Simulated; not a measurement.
## Two runs on CoTe2

System: CoTe2 (P-3m1, 3 atoms in the cell).
Method of the first run: DFT PBE+D3(BJ), scalar-relativistic, plane waves, PAW, no spin polarisation.

The structure derives from a Materials Project entry. Text and figures count atoms from 1; the logs count them from 0 in places.

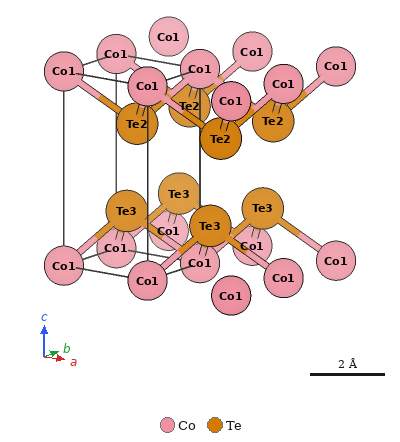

Fig. 1: The structure (ball-and-stick view of the cell of the calculation, repeated 2 × 2 × 1, seen slightly off an axis; atoms are numbered from 1 in the order of the input).

### Input file, the first run
```yaml
crystal:
  lattice:
    - [3.7395309527, 0.0, 0.0]
    - [-1.8697654763, 3.2385288033, 0.0]
    - [0.0, 0.0, 5.342998202]
  atoms:
    - { symbol: Co, position: [0.0, 0.0, 0.0] }
    - { symbol: Te, position: [0.6666666667, 0.3333333333, 0.7524576097] }
    - { symbol: Te, position: [0.3333333333, 0.6666666667, 0.2475423903] }
basis:
  ecutwfc: 520.0
kpoints:
  mp_grid: { grid: [15, 15, 8] }
hamiltonian:
  xc: pbe
  dispersion: d3bj
scf:
  occupations: { method: gaussian, width: 0.15 }
output:
  forces: true
  stress: true
  eigenvalues: true
```

Command:
```bash
dft run input.yaml --threads 2 --pin off --max-ram 4096MiB --backend cpu --events-out ev --progress --plain --runs-dir out
```

Hardware: 2 threads of Intel Xeon @ 2.50GHz (Skylake/Cascade Lake), 192 GiB of memory available, shared host.

### Output, shortened to warnings, some set-up lines, iterations and results (the first run)
```
Basis set: ecut = 520 eV, 1681 PW (Γ), exchange–correlation on 60×60×80 points (8 copies of the dense FFT grid, shifted against one another)
Symmetry: 12 space group operations
k-points: 192 of 1800
Initial density: superposition of atomic densities (neutral atoms: chi_scale 0, normalization atom), corrected by the library's trained network
[...]
SCF iter   1: F=—  HF=-19088.086461 eV  |F-HF|=—  |Δ(HF+E_count)|=         —  Δρ=7.19e-3  dr2=2.60e-2  ethr=1.77e-3  ⟨swp⟩=5.9  Hψ=23972  notcnv=0
SCF iter   2: F=—  HF=-19088.088665 eV  |F-HF|=—  |Δ(HF+E_count)|=   2.20e-3  Δρ=9.29e-3  dr2=3.43e-2  ethr=5.31e-5  ⟨swp⟩=2.0  Hψ=11806  notcnv=0  defer=1
SCF iter   3: F=—  HF=-19088.086107 eV  |F-HF|=—  |Δ(HF+E_count)|=   2.56e-3  Δρ=4.13e-3  dr2=7.71e-3  ethr=5.31e-5  ⟨swp⟩=2.0  Hψ=7506  notcnv=0  defer=6
SCF iter   4: F=—  HF=-19088.085396 eV  |F-HF|=—  |Δ(HF+E_count)|=   7.12e-4  Δρ=1.18e-3  dr2=5.56e-4  ethr=1.57e-5  ⟨swp⟩=1.1  Hψ=5592  notcnv=0  defer=6
SCF iter   5: F=—  HF=-19088.085347 eV  |F-HF|=—  |Δ(HF+E_count)|=   4.92e-5  Δρ=4.62e-5  dr2=7.18e-7  ethr=1.13e-6  ⟨swp⟩=2.0  Hψ=6558  notcnv=0  defer=6
SCF iter   6: F=—  HF=-19088.085368 eV  |F-HF|=—  |Δ(HF+E_count)|=   2.17e-5  Δρ=2.07e-5  dr2=2.63e-7  ethr=2.04e-10  ⟨swp⟩=9.9  Hψ=30441  notcnv=0
SCF iter   7: F=-19088.085368 eV  HF=-19088.085368 eV  |F-HF|=2.45e-8  |Δ(HF+E_count)|=   6.25e-9  Δρ=7.53e-6  dr2=3.67e-8  ethr=2.04e-10  ⟨swp⟩=5.9  Hψ=23674  notcnv=0
SCF 1 converged in 7 iterations: F = -19088.085368 eV  dr2 = 3.67e-8
SCF converged after 7 iterations
Free energy (F): -19088.085368 eV
Harris-Foulkes:  -19088.085368 eV  (|F-HF|=2.45e-8)
Internal energy: -19088.069386 eV  (E = F + TS)
E sigma→0 (E₀):  -19088.077377 eV
Entropy (-TS):   -0.015982 eV (-5.327 meV/atom)
Fermi energy:    13.065183 eV
--- Per-component energies (eV) ---
  E_band       = -726.937637
  E_kinetic    = 820.315349
  E_local      = -6141.393921  (includes V_loc(G=0)·N_el)
  E_nonlocal   = -161.890653
  E_hartree    = 3213.774680
  E_xc         = -409.102380
  E_vxc        = -415.675891  (∫ρ·V_xc dr)
  E_paw        = -10843.944091  (= ΣΔE_a)
  E_vpaw       = -1255.856963  (= ΣTr[D̂ρ^β])
  E_aug_tail   = 0.000006  (compensation charges beyond the density's cutoff)
  E_ewald      = -5564.350616
  E_disp       = -1.477761  (pairwise vdW)
  E_smearing   = -0.015982  (= −TS)
  E_closure    = 0.000000  (closes the sum)
  Σ components = -19088.085368   (vs F -19088.085368, Δ=0.00e0)
--- Forces (eV/Å), atoms counted from 1 ---
  atom   1  Co     0.00000000     0.00000000     0.00000000
  atom   2  Te    -0.00000000     0.00000000    -0.00077728
  atom   3  Te     0.00000000    -0.00000000     0.00077728
  max |Σ_I F_I| component: 2.89e-19 eV/Å
--- Stress (GPa, compression-positive) ---
        0.033542      -0.000000      -0.000000
       -0.000000       0.033542      -0.000000
        0.000000      -0.000000      -0.017375
  P = ⅓ Tr σ = 0.0166 GPa (0.166 kbar)
```

The input of the second run differs as follows (lines with − go, lines with + come):
```diff
+  hubbard: { sites: [{ species: Co, l: d, u_eff: 5.0 }], double_counting: fll }
```

Predict how the results change.

The total energies belong to different models, so their difference says nothing on which is more stable or more accurate. The pressure goes from 0.02 to 0.42 GPa. The SCF takes 13 iterations against 7. On the same kind of shared host the second run took about 1.7 times as long. The two runs start from different initial densities, which also moves the count.

### Output, shortened to warnings, some set-up lines, iterations and results (the second run)
```
Basis set: ecut = 520 eV, 1681 PW (Γ), exchange–correlation on 60×60×80 points (8 copies of the dense FFT grid, shifted against one another)
Symmetry: 12 space group operations
k-points: 192 of 1800
Initial density: superposition of atomic densities (chi_scale 0.1, normalization cell, long waves of neutral atoms under a Hubbard term (reshape's long-wave potential 0.01 eV rms, cloud 2.64 Å wide))
[...]
SCF iter   1: F=—  HF=-19091.522344 eV  |F-HF|=—  |Δ(HF+E_count)|=         —  Δρ=2.91e-1  dr2=5.76e1  ethr=3.10e-3  ⟨swp⟩=6.0  Hψ=23025  notcnv=0
SCF iter   2: F=—  HF=-19091.091863 eV  |F-HF|=—  |Δ(HF+E_count)|=   4.30e-1  Δρ=3.84e-1  dr2=5.43e1  ethr=3.10e-3  ⟨swp⟩=4.1  Hψ=15698  notcnv=0  defer=191
SCF iter   3: F=—  HF=-19085.383551 eV  |F-HF|=—  |Δ(HF+E_count)|=    5.71e0  Δρ=6.00e-2  dr2=2.46e0  ethr=3.10e-3  ⟨swp⟩=3.6  Hψ=14399  notcnv=0  defer=210
SCF iter   4: F=—  HF=-19084.811620 eV  |F-HF|=—  |Δ(HF+E_count)|=   5.72e-1  Δρ=1.60e-2  dr2=3.09e-1  ethr=3.10e-3  ⟨swp⟩=3.1  Hψ=13421  notcnv=0  defer=204
SCF iter   5: F=—  HF=-19085.274174 eV  |F-HF|=—  |Δ(HF+E_count)|=   4.63e-1  Δρ=1.07e-1  dr2=6.26e0  ethr=6.30e-4  ⟨swp⟩=3.1  Hψ=12000  notcnv=0  defer=204  recentre
SCF iter   6: F=—  HF=-19084.961125 eV  |F-HF|=—  |Δ(HF+E_count)|=   3.13e-1  Δρ=3.42e-2  dr2=1.07e0  ethr=6.30e-4  ⟨swp⟩=2.0  Hψ=12845  notcnv=0  defer=213
SCF iter   7: F=—  HF=-19084.869858 eV  |F-HF|=—  |Δ(HF+E_count)|=   9.13e-2  Δρ=5.37e-3  dr2=7.96e-3  ethr=6.30e-4  ⟨swp⟩=2.1  Hψ=7698  notcnv=0  defer=213
SCF iter   8: F=—  HF=-19084.877897 eV  |F-HF|=—  |Δ(HF+E_count)|=   8.04e-3  Δρ=3.34e-3  dr2=3.18e-3  ethr=1.62e-5  ⟨swp⟩=2.0  Hψ=9788  notcnv=0  defer=211
SCF iter   9: F=—  HF=-19084.878668 eV  |F-HF|=—  |Δ(HF+E_count)|=   7.71e-4  Δρ=1.19e-3  dr2=1.28e-3  ethr=6.49e-6  ⟨swp⟩=2.0  Hψ=10946  notcnv=0  defer=211
SCF iter  10: F=—  HF=-19084.878565 eV  |F-HF|=—  |Δ(HF+E_count)|=   1.03e-4  Δρ=8.74e-4  dr2=3.63e-4  ethr=2.61e-6  ⟨swp⟩=1.1  Hψ=5725  notcnv=0  defer=211
SCF iter  11: F=—  HF=-19084.878619 eV  |F-HF|=—  |Δ(HF+E_count)|=   5.39e-5  Δρ=2.04e-4  dr2=2.83e-5  ethr=7.40e-7  ⟨swp⟩=2.0  Hψ=6912  notcnv=0  defer=211
SCF iter  12: F=—  HF=-19084.878615 eV  |F-HF|=—  |Δ(HF+E_count)|=   3.58e-6  Δρ=2.46e-5  dr2=6.86e-7  ethr=5.78e-8  ⟨swp⟩=1.4  Hψ=5717  notcnv=0  defer=211
SCF iter  13: F=-19084.878615 eV  HF=-19084.878615 eV  |F-HF|=2.44e-8  |Δ(HF+E_count)|=   2.01e-7  Δρ=1.01e-5  dr2=8.53e-8  ethr=2.04e-10  ⟨swp⟩=10.8  Hψ=30776  notcnv=0
SCF 1 converged in 13 iterations: F = -19084.878615 eV  dr2 = 8.53e-8
SCF converged after 13 iterations
Free energy (F): -19084.878615 eV
Harris-Foulkes:  -19084.878615 eV  (|F-HF|=2.44e-8)
Internal energy: -19084.865294 eV  (E = F + TS)
E sigma→0 (E₀):  -19084.871955 eV
Entropy (-TS):   -0.013321 eV (-4.440 meV/atom)
Fermi energy:    12.814860 eV
--- Per-component energies (eV) ---
  E_band       = -730.850697
  E_kinetic    = 821.253779
  E_local      = -6156.143682  (includes V_loc(G=0)·N_el)
  E_nonlocal   = -157.315389
  E_hartree    = 3226.009965
  E_xc         = -408.845662
  E_vxc        = -415.335955  (∫ρ·V_xc dr)
  E_hubbard    = 3.009279  (on-site DFT+U / exact-exchange correction)
  E_vhub       = -14.258146  (the Hubbard potential's part of the band-sum identity)
  E_paw        = -10847.005215  (= ΣΔE_a)
  E_vpaw       = -1261.088702  (= ΣTr[D̂ρ^β])
  E_aug_tail   = 0.000008  (compensation charges beyond the density's cutoff)
  E_ewald      = -5564.350616
  E_disp       = -1.477761  (pairwise vdW)
  E_smearing   = -0.013321  (= −TS)
  E_closure    = -0.000000  (closes the sum)
  Σ components = -19084.878615   (vs F -19084.878615, Δ=0.00e0)
--- Forces (eV/Å), atoms counted from 1 ---
  atom   1  Co     0.00000000     0.00000000     0.00000000
  atom   2  Te    -0.00000000     0.00000000    -0.01259534
  atom   3  Te     0.00000000    -0.00000000     0.01259534
  max |Σ_I F_I| component: 1.16e-18 eV/Å
--- Stress (GPa, compression-positive) ---
        0.560390      -0.000000       0.000000
       -0.000000       0.560390      -0.000000
        0.000000      -0.000000       0.134381
  P = ⅓ Tr σ = 0.4184 GPa (4.184 kbar)
Occupation matrices written to [file]
```

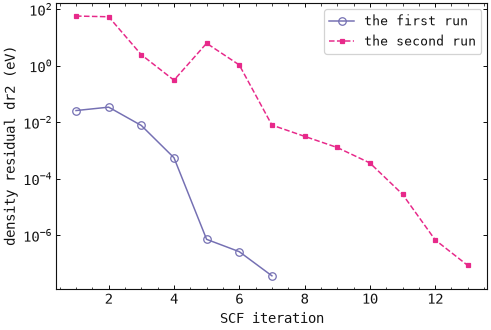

Fig. 2: Convergence of the two runs: density residual dr2 against the SCF iteration. The first run takes 7 iterations in all, and the second run takes 13.

### The two runs side by side

```tsv
quantity	the first run	the second run
outcome	converged	converged
free energy per atom (eV)	−6362.6951	−6361.6262
energy per atom, smearing taken to zero (eV)	−6362.6925	−6361.6240
gap on the mesh (eV)	0.00	0.00
pressure (GPa)	0.02	0.42
largest force (eV/Å)	0.001	0.013
SCF iterations	7	13
irreducible k-points	192	192
plane waves at Γ	1681	1681
wall time (shared host)	22 s	37 s
```

For both runs: The run has no spin polarisation, so a magnetic state may lie lower.
